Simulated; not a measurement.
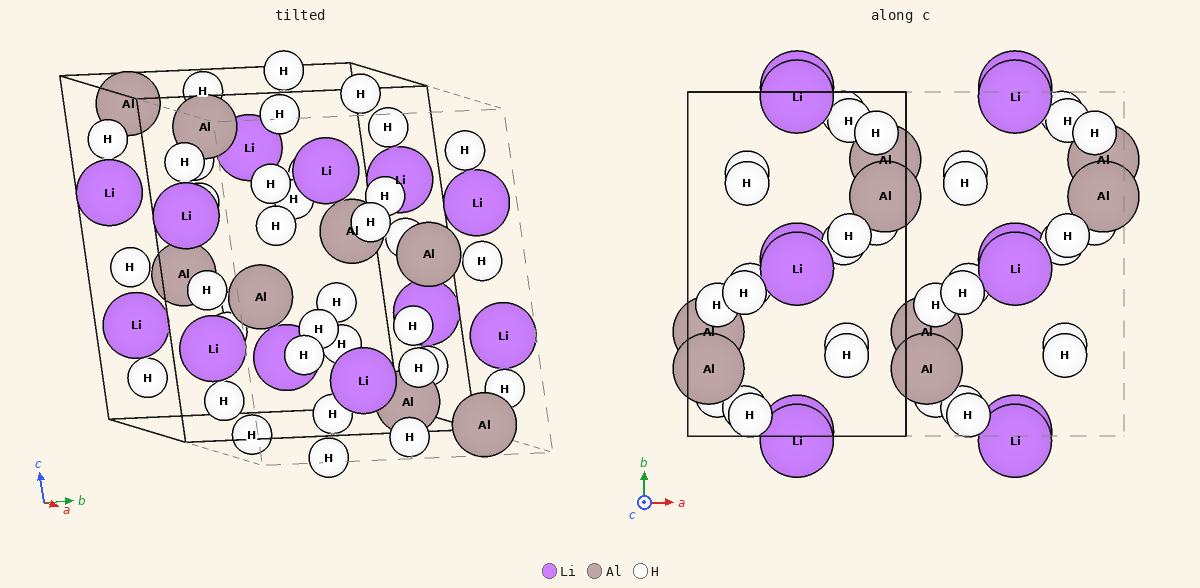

An orthographic spheres-only view of the structure, slightly off an axis and along the c axis. A 2×1×1 array of cells is drawn; the conventional unit cell has the solid edges.

LiAlH$_{4}$, space group P2_1/c (No. 14), a = 4.65 Å, b = 6.78 Å, c = 7.79 Å, α = 90.00°, β = 112.39°, γ = 90.00°.

The calculation used DFT PBE+D3(BJ), scalar-relativistic, plane waves, PAW, with 420 eV cutoff, k-points about 0.24 Å⁻¹ apart, Gaussian smearing of 0.02 eV, no spin polarisation.

Classify it as metallic or gapped, with the value.

An insulator at this level, with a gap of 4.11 eV on the k-mesh (the true edges may lie between mesh points, so the gap can be somewhat smaller).

Provenance: a structure based on an entry of the Crystallography Open Database. It was relaxed at fixed volume with the program, DFT PBE+D3(BJ), scalar-relativistic, plane waves, PAW.

Cost: the PBE+D3(BJ) fixed-volume relaxation behind this (24 atoms in its input) took 16 s (wall time) on 4 threads of AMD EPYC 9R45 (Zen 5), with a peak memory of 0.85 GiB. The host was shared with other jobs. The program was a development build.
